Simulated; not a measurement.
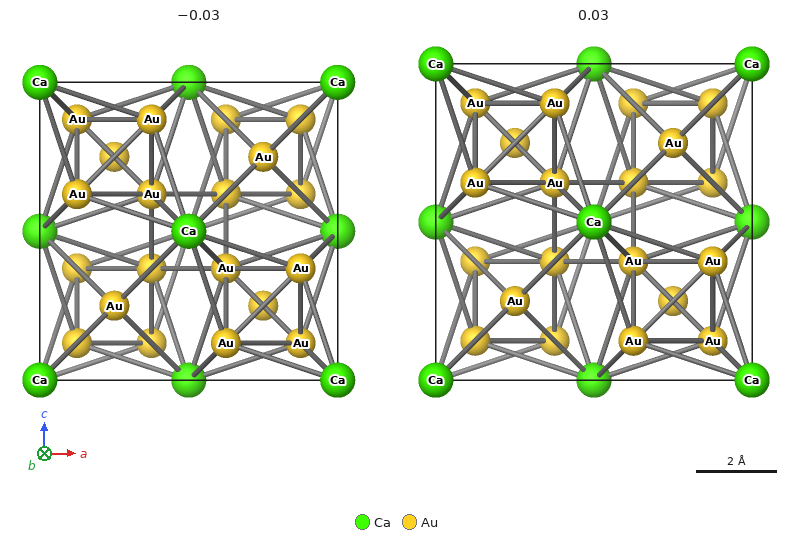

A crystal of CaAu5 (set up in F-43m), under equal strain along all axes (cell held, atoms relaxed), with energies (extrapolated to zero smearing) counted from the relaxed crystal, which is the row at zero. The picture shows the first and the last member. A ball-and-stick model of the conventional cell (4 times the calculation's cell), seen along the b axis. Lengths and directions refer to the drawn axes.

Computed with an electronic-structure code: DFT PBEsol, scalar-relativistic, plane waves, PAW. Settings: plane-wave cutoff 420 eV; k-point mesh 8 × 8 × 8; occupations gaussian; smearing width 0.1 eV; no spin polarisation; atoms relaxed in a fixed cell; force threshold 0.008 eV/Å.

```csv
strain,energy (meV/atom),a (Å)
−0.03,68.10,7.489
−0.02,?,?
−0.01,6.79,7.643
0.0,0.00,7.720
0.01,6.55,7.797
0.02,24.75,7.875
0.03,53.02,7.952
```

### One row is withheld. What does the calculation give there?

A parabola through three neighbouring rows (−0.03, −0.01, 0.0) gives, with Lagrange weights, (0.3333)(68.10) + (1.0000)(6.79) + (−0.3333)(0.00) = 29.49 meV/atom. The calculation gives 28.80 meV/atom (a = 7.566 Å). The estimate is 0.69 meV/atom too high. From the first member to the last: Au–Ca 3.243 → 3.443 Å, Au–Ca 3.105 → 3.298 Å, Au–Au 2.653 → 2.820 Å.

The whole series:

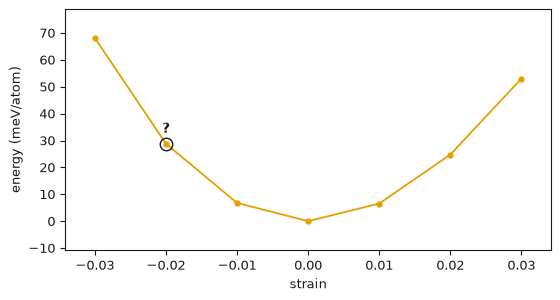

Whether another phase lies lower wasn't checked.

Wall-clock times with 6 atoms in the input, where recorded: PBEsol single point, 21 s; PBEsol relaxation (6 runs), 36 to 87 s each. They ran on one thread of Arm Neoverse V1. Launch command: `dft run input.yaml --threads 1 --pin off --max-ram 2560MiB --backend cpu --events-out ev --progress --plain --runs-dir out`. The times give a sense of scale, and aren't a controlled comparison. The hosts were shared, and the program was a development build.
